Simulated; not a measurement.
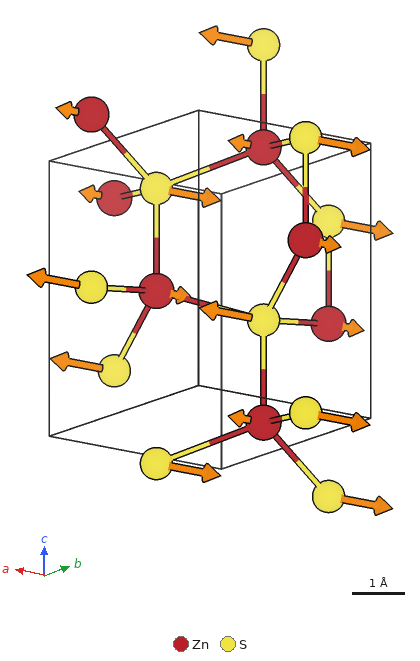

One vibrational mode of a crystal of ZnS relaxed at 7 GPa at the zone centre. The orange arrows give the relative displacements of the atoms. Style: ball-and-stick. Shown: the cell of the calculation, from a free direction.

Computed with DFT LDA, scalar-relativistic, plane waves, PAW. Settings: plane-wave cutoff 420 eV; k-point mesh 12 × 12 × 6; occupations fixed; target pressure 7 GPa; no spin polarisation.

Frequencies are those without the non-analytic (LO–TO) term.

### What mode is this, and where does it lie in the spectrum?

This is the E₂ mode (doubly degenerate; one member of the set is drawn) at 338 cm⁻¹, optical level 4 of 5, counted from below (close levels taken together), Raman-active by symmetry. All motion is along a; atoms of one kind move against one another, with no net shift of any sublattice; it stretches short S–Zn bonds (2.24 Å); the kinetic energy is shared as S 72 %, Zn 28 %.

Time and hardware: the LDA phonon run behind this took 15 min of wall time on one thread of Intel Xeon at 2.5 GHz (Skylake/Cascade Lake), with a peak memory of 1.7 GiB. The host was shared, so the time is rough. The program was a development build.
